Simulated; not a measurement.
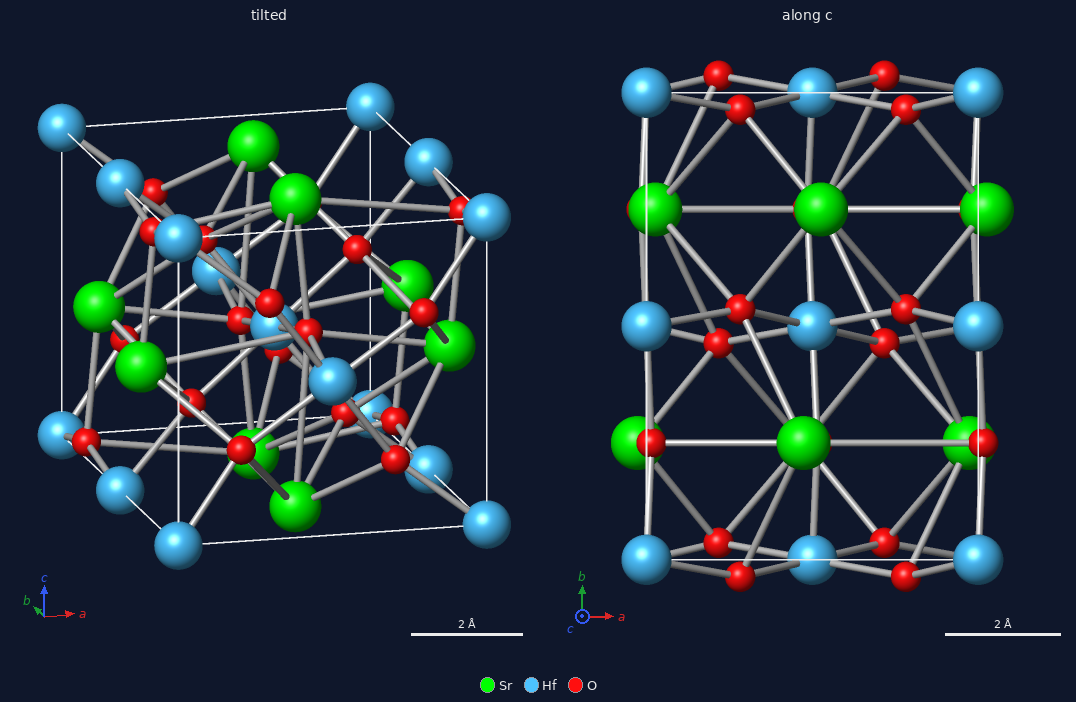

Structure drawing (ball-and-stick), viewed slightly off an axis and along the c axis. The frame is the conventional unit cell; atoms at its boundary are shown with their periodic copies.

SrHfO$_{3}$, space group Pnma (No. 62), a = 5.798 Å, b = 8.164 Å, c = 5.768 Å, α = 90.00°, β = 90.00°, γ = 90.00°. The cell started as a structure listed in the Materials Project. Earlier steps of the study, as a rule a relaxation of our own, may have changed the cell and positions, so they can lie some per cent off the listed ones. The program was used for an electronic-structure calculation on it.

This one geometry was computed with an electronic-structure code (DFT, plane waves, PAW) at five levels of theory: HSE06, PBE, r2SCAN, PBE with spin-orbit coupling and PBE0. It was relaxed beforehand with r2SCAN.

### Which level gives the highest pressure at this volume, and what does that say about its equilibrium volume?

Highest: PBE (3.9 GPa) and PBE with spin-orbit coupling (3.7 GPa), which points to the largest equilibrium volume. Lowest, with the smallest volume: HSE06 (0.0 GPa), r2SCAN (0.0 GPa) and PBE0 (0.0 GPa). Levels within 0.5 GPa of each other can't be told apart.

### How does the band gap change with the level of theory?

PBE with spin-orbit coupling: a gap of 4.12 eV, direct; PBE: a gap of 4.23 eV, direct; r2SCAN: a gap of 4.78 eV, direct; HSE06: a gap of 5.85 eV, indirect, though the smallest direct gap is only 7 meV larger; PBE0: a gap of 6.61 eV, direct.

### Collect the results in a table.

| level | cutoff (eV) | k-mesh of the run's cell | gap (eV) | pressure (GPa) |
| --- | --- | --- | --- | --- |
| HSE06 | 420 | 4×2×4 | 5.85 | 0.0 |
| PBE | 420 | 4×4×4 | 4.23 | 3.9 |
| r2SCAN | 500 | 4×4×4 | 4.78 | 0.0 |
| PBE with spin-orbit coupling | 420 | 4×4×4 | 4.12 | 3.7 |
| PBE0 | 420 | 4×2×4 | 6.61 | 0.0 |

Gaps are taken on the k-mesh, the band path or extra points of each run.

Time and hardware: 5 timed runs behind this (inputs of 20 atoms) took 6.9 s to 2.9 min of wall time each (median 25 s), on one NVIDIA H100 GPU, with 2 threads of AMD EPYC 7R13 (Zen 3). Among them: r2SCAN single point, 6.9 s; PBE band structure, 15 s; HSE06 single point, 2.5 min; PBE0 single point, 2.9 min. The times give a sense of scale, and aren't a controlled comparison. The hosts were shared, and the program was a development build.
